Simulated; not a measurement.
Input file:

```
crystal:
  lattice:
    - [0.0, 2.92585, 2.92585]
    - [2.92585, 0.0, 2.92585]
    - [2.92585, 2.92585, 0.0]
  atoms:
    - { symbol: Hg, position: [0.0, 0.0, 0.0] }
    - { symbol: S, position: [0.75, 0.75, 0.75] }
hamiltonian:
  xc: hse06
  pseudopotentials: { kind: paw_fr }
magnetization:
  noncollinear: true
  spin_orbit: true
kpoints:
  mp_grid: { grid: [4, 4, 4] }
scf:
  occupations: { method: fermi_dirac, width: 0.05 }
output:
  forces: true
  stress: true
  eigenvalues: true
  write_density: true
  write_potential: true
  elf: true
  volumetric_format: npy
```

Run with:

```sh
dft run input.yaml --threads 2 --pin off --max-ram 5632MiB --backend cpu --events-out ev --progress --plain --runs-dir out
```

Below, planes, directions and counts refer to the conventional cell (a = 5.85 Å, b = 5.85 Å, c = 5.85 Å, α = 90.00°, β = 90.00°, γ = 90.00°).

Space group F-43m.

Theory: Kohn-Sham DFT of a periodic cell, HSE06, spin-orbit coupling, built-in PAW.

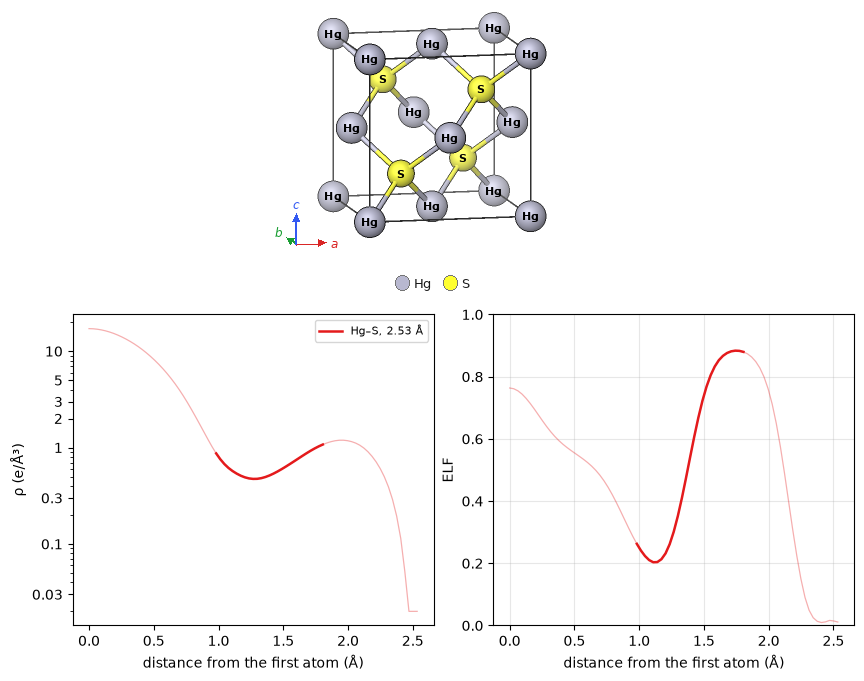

HgS. Valence charge density (pseudo) and electron localisation function along straight lines between neighbouring atoms. Thin, pale parts lie inside the atomic spheres. The structure is drawn too.

Core electrons are frozen (PAW), and the valence fields are smoothed inside the atomic spheres.

Q: What can be read from the curves?

A: Hg–S (2.53 Å): ρ at the midpoint is about 0.47 e/Å³; the ELF peaks at about 0.90 in the valence shell of S, 0.8 Å from its nucleus, and drops to about 0.20 between the two atoms.

The HSE06 single point with spin-orbit coupling behind this (2 atoms in its input) needed 65 s of wall time on 2 threads of Intel Xeon at 2.7 GHz, with a peak memory of 1 GiB. The host was shared, so the time is rough. The program was a development build.
